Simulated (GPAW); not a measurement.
# GaSb (F-43m) in GPAW: single point with PBE

Aim: the single point of GaSb with PBE.

Everything below comes from runs of GPAW 26.7.0. Logs are shortened: lines on timing, memory, paths and dates and some standing lists are left out, and cuts for length are marked. The log counts tension as positive stress, the text compression.

## (1) The crystal as given

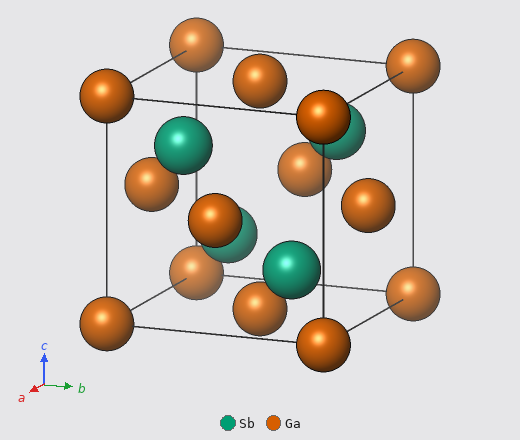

The structure, seen slightly off an axis (antimony teal, gallium orange).

## (2) Single point, PBE

File run.py:

```python
from ase import Atoms
from ase.dft.bandgap import bandgap
from ase.io import write
from ase.units import GPa
from gpaw import GPAW, PW

atoms = Atoms(['Sb', 'Ga'],
              cell=[[0.0, 3.059, 3.059],
                    [3.059, 0.0, 3.059],
                    [3.059, 3.059, 0.0]],
              scaled_positions=[[0.75, 0.75, 0.75],
                                [0.0, 0.0, 0.0]],
              pbc=True)

calc = GPAW(mode=PW(400),
            xc='PBE',
            kpts={'size': (6, 6, 6), 'gamma': True},
            occupations={'name': 'fermi-dirac', 'width': 0.05},
            nbands=18,
            convergence={'density': 1e-05, 'energy': 1e-05},
            maxiter=80,
            txt='gpaw.txt')
atoms.calc = calc
energy = atoms.get_potential_energy()
forces = atoms.get_forces()
stress = atoms.get_stress()
calc.write('gs.gpw')
write('result.traj', atoms)
print(f'Energy: {energy:.6f} eV')
print('Forces (eV/A):')
print(forces.round(4))
print('Stress (GPa):', (stress / GPa).round(3))
print('Fermi level:', round(calc.get_fermi_level(), 4), 'eV')
print(f'Gap: {bandgap(calc)[0]:.4f} eV, direct: {bandgap(calc, direct=True)[0]:.4f} eV')
```

Potentials or basis: GPAW PAW data sets (gpaw-data 1.2.1), pw.

Run with:

```bash
> OMP_NUM_THREADS=1 python run.py
```

gpaw.txt:

```text
__  _  _
 | _ |_)|_||  |
 |__||  | ||/\| - 26.7.0

Input parameters:
  mode=PW(ecut=400.0),
  convergence={'density': 1e-05, 'energy': 1e-05},
  kpts=MonkhorstPack(size=(6, 6, 6), gamma=True),
  maxiter=80,
  nbands=18,
  occupations=Occupations(name='fermi-dirac', width=0.05),
  xc=XC(name='PBE')

Diagonalizing LCAO Hamiltonian
Converting LCAO to pw mode

                     Sb

       Ga

Atoms  # Å, Bohr magnetons
|   | symbol |        x |        y |        z |    initial magnetic moments |
|---|--------|----------|----------|----------|-----------------------------|
| 0 |     Sb | 4.588500 | 4.588500 | 4.588500 | ( 0.0000,  0.0000,  0.0000) |
| 1 |     Ga | 0.000000 | 0.000000 | 0.000000 | ( 0.0000,  0.0000,  0.0000) |

Unit cell  # Å
| periodic |        x |        y |        z |  lengths |    angles |
|----------|----------|----------|----------|----------|-----------|
|      yes | 0.000000 | 3.059000 | 3.059000 | 4.326079 | 60.000000 |
|      yes | 3.059000 | 0.000000 | 3.059000 | 4.326079 | 60.000000 |
|      yes | 3.059000 | 3.059000 | 0.000000 | 4.326079 | 60.000000 |

Number of symmetries: 24
Symmetry operations  # r_c * U_cc + t_c -> r_c
|    | kind |            matrix            |
|----|------|------------------------------|
|  0 |  E   |  1, 0, 0,  0, 1, 0,  0, 0, 1 |
|  1 |  σ   |  1, 0, 0,  0, 0, 1,  0, 1, 0 |
|  2 |  σ   |  1, 0,-1,  0, 1,-1,  0, 0,-1 |
|  3 |  C3  |  1, 0,-1,  0, 0,-1,  0, 1,-1 |
|  4 |  C3  |  1,-1, 0,  0,-1, 1,  0,-1, 0 |
|  5 |  σ   |  1,-1, 0,  0,-1, 0,  0,-1, 1 |
|  6 |  σ   |  0, 1, 0,  1, 0, 0,  0, 0, 1 |
|  7 |  C3  |  0, 1, 0,  0, 0, 1,  1, 0, 0 |
|  8 |  C2  |  0, 1,-1,  1, 0,-1,  0, 0,-1 |
|  9 |  S4  |  0, 1,-1,  0, 0,-1,  1, 0,-1 |
| 10 |  C3  |  0, 0, 1,  1, 0, 0,  0, 1, 0 |
| 11 |  σ   |  0, 0, 1,  0, 1, 0,  1, 0, 0 |
| 12 |  S4  |  0, 0,-1,  1, 0,-1,  0, 1,-1 |
| 13 |  C3  |  0, 0,-1,  0, 1,-1,  1, 0,-1 |
| 14 |  S4  |  0,-1, 1,  1,-1, 0,  0,-1, 0 |
| 15 |  C2  |  0,-1, 1,  0,-1, 0,  1,-1, 0 |
| 16 |  C3  |  0,-1, 0,  1,-1, 0,  0,-1, 1 |
| 17 |  S4  |  0,-1, 0,  0,-1, 1,  1,-1, 0 |
| 18 |  S4  | -1, 1, 0, -1, 0, 1, -1, 0, 0 |
| 19 |  C3  | -1, 1, 0, -1, 0, 0, -1, 0, 1 |
| 20 |  C3  | -1, 0, 1, -1, 1, 0, -1, 0, 0 |
| 21 |  S4  | -1, 0, 1, -1, 0, 0, -1, 1, 0 |
| 22 |  σ   | -1, 0, 0, -1, 1, 0, -1, 0, 1 |
| 23 |  C2  | -1, 0, 0, -1, 0, 1, -1, 1, 0 |

BZ-sampling:
  Number of BZ points: 216
  Number of IBZ points: 16

  Monkhorst-Pack size: [6, 6, 6]
  Monkhorst-Pack shift: [0.08333333333333333, 0.08333333333333333, 0.08333333333333333]

K-points  # in reciprocal-cell coordinates
|     |                                coordinates |     weight |
|-----|--------------------------------------------|------------|
|   0 | (  0.00000000,   0.00000000,   0.00000000) | 0.00462963 |
|   1 | (  0.16666667,   0.16666667,   0.00000000) | 0.02777778 |
|   2 | (  0.16666667,   0.16666667,   0.16666667) | 0.03703704 |
|   3 | (  0.33333333,   0.16666667,   0.16666667) | 0.05555556 |
|   4 | (  0.33333333,   0.33333333,  -0.33333333) | 0.05555556 |
|   5 | (  0.33333333,   0.33333333,   0.00000000) | 0.02777778 |
|   6 | (  0.33333333,   0.33333333,   0.16666667) | 0.11111111 |
|   7 | (  0.33333333,   0.33333333,   0.33333333) | 0.03703704 |
|   8 | (  0.50000000,   0.33333333,  -0.33333333) | 0.11111111 |
|   9 | (  0.50000000,   0.33333333,  -0.16666667) | 0.05555556 |
| ... |                                            |            |
|  15 | (  0.50000000,   0.50000000,   0.50000000) | 0.01851852 |

Plane wave coefficients: 1056
Cutoff: 400.0 eV

Spin-components: 1 (collinear spins)
Bands:           18
Projectors:      11
Spin-degeneracy: 2
Datatype:        complex128

Density:
  Valence electrons: 18.0
  Components: 1
  Grid points: [20 20 20]
  Charge: 0.0  # |e|

Potential:
  Grid points: [20 20 20]

species:
  Sb:
    name:    Antimony
    Z:       51.0
    valence: 15
    core:    36
    charge:  0.0  # [|e|]
    compensation charges:
      type: gauss
      rc: 0.36  # [Å]
      lmax: 2
    cutoffs:
      filter: 2.23  # [Å]
      core: 2.23  # [Å]
    projectors
    | kind |    occ | energy [eV] | rcut [Å] |
    |------|--------|-------------|----------|
    |   5s |  2.000 |     -12.815 |    1.154 |
    |   5p |  3.000 |      -4.830 |    1.233 |
    |   4d | 10.000 |     -33.514 |    1.196 |
    |    s |        |      14.396 |    1.154 |
    |    p |        |      22.381 |    1.233 |
    |    d |        |      -6.303 |    1.196 |

    Using partial waves for Sb as LCAO basis

  Ga:
    name:    Gallium
    Z:       31.0
    valence: 3
    core:    28
    charge:  0.0  # [|e|]
    compensation charges:
      type: gauss
      rc: 0.37  # [Å]
      lmax: 2
    cutoffs:
      filter: 2.06  # [Å]
      core: 4.17  # [Å]
    projectors
    | kind |    occ | energy [eV] | rcut [Å] |
    |------|--------|-------------|----------|
    |   4s |  2.000 |      -8.945 |    1.164 |
    |   4p |  1.000 |      -2.580 |    1.164 |
    |    s |        |      18.266 |    1.164 |
    |    p |        |      24.631 |    1.164 |
    |    d |        |       0.000 |    1.164 |

    Using partial waves for Ga as LCAO basis

Reference energy: -229166.229777  # eV

eigensolver:
  PPCG
  Converge bands: occupied
  niter=2

density mixing:
  MSR1-Mixer
  Pratt-step length: 0.05
  Maximum mixing coefficient: 0.75
  Old densities: 10
  SVD Regularization: 0.005
  Good broyden scale: 1.0
  Trust region scale: 1.0
  Backstep threshold: 4.0
  History deletion threshold: 6.0
  Fourier metric: weight=20.0, sigma=0.015

occupation numbers:
  Fermi-Dirac:
    width: 0.0500  # eV

poisson solver:
  ecut: 3200.0  # eV

xc functional:
  name: PBE with 2 nearest neighbor stencil

convergence criteria:
- Maximum integral of absolute [dens]ity change: 1e-05 electrons / valence electron
- Maximum [total energy] change in last 3 cyles: 1e-05 eV / valence electron
- Maximum integral of absolute [eigenst]ate change: 4e-08 eV^2 / valence electron
maximum number of iterations: 80

SCF iterations
|iter     | |      energy | eigst |  dens |
|---------|-|-------------|-------|-------|
|iter:   1| |   -7.508485 | -0.10 |       |
|iter:   2| |   -7.510245 | -2.24 | -1.28 |
|iter:   3| |   -7.491095 | -2.60 | -1.31 |
|iter:   4| |   -7.493197 | -3.32 | -1.85 |
|iter:   5| |   -7.493585 | -4.30 | -2.59 |
|iter:   6| |   -7.493695 | -5.12 | -2.99 |
|iter:   7| |   -7.493696c| -6.70 | -4.15 |
|iter:   8| |   -7.493696c| -7.64c| -4.58 |
|iter:   9| |   -7.493696c| -8.23c| -5.35c|

Converged in 9 steps
Energy contributions relative to reference atoms: (reference = -229166.229777)

Energy contributions:
  Kinetic:          14.845008
  Coulomb:         -13.097675
  Zero:              0.238312
  External:          0.000000
  Xc:               -9.478866
  Entropy:          -0.000948
  Spinorbit:         0.000000
  ----------------------------
  Free energy:      -7.494170
  Extrapolated:     -7.493696

dipole moment: (-11.014004, -11.014004, -11.014004)  # |e|*Ang

Fermi level: 4.972
Eigenvalues  # (at kpt = [0.000, 0.000, 0.000])
| band index |      eig [eV] | occ [0-2] |
|------------|---------------|-----------|
|          0 |       -23.834 |     2.000 |
|          1 |       -23.834 |     2.000 |
|          2 |       -23.834 |     2.000 |
|          3 |       -23.816 |     2.000 |
|          4 |       -23.816 |     2.000 |
|          5 |        -6.556 |     2.000 |
[... 10 lines left out ...]
|         16 |        14.429 |     0.000 |
|         17 |        14.429 |     0.000 |

Gap: 0.088 eV
Transition (v -> c):
  (s=0, k=0, n=8, [0.00, 0.00, 0.00]) -> (s=0, k=0, n=9, [0.00, 0.00, 0.00])
No difference between direct/indirect transitions

Forces  # eV/Ang
|        x |        y |        z |
|----------|----------|----------|
|  0.00000 | -0.00000 | -0.00000 |  # Sb   0
| -0.00000 |  0.00000 | -0.00000 |  # Ga   1

Stress tensor  # eV/Ang^3
|         x |         y |         z |
|-----------|-----------|-----------|
| -0.003134 | -0.000000 |  0.000000 |
| -0.000000 | -0.003134 | -0.000000 |
|  0.000000 | -0.000000 | -0.003134 |

# Writing to gs.gpw (mode='')
```

Run time: 6 s. Hardware: 1 thread of Intel Xeon at 2.70GHz, shared host; peak memory 0.14 GiB.

The run converged, but some of its settings lie outside the range that counts as converged, so its numbers aren't taken as properties of the crystal.

Results:

| Property | Result |
| --- | --- |
| Free energy | -7.4942 eV |
| Pressure | 0.5 GPa |
| Band gap on the k mesh | 0.09 eV, direct |

Caveat: the cutoff is short for stress and forces, so pressures can be off by a GPa or more; spin-orbit coupling is left out, which moves the levels of the heavy elements.
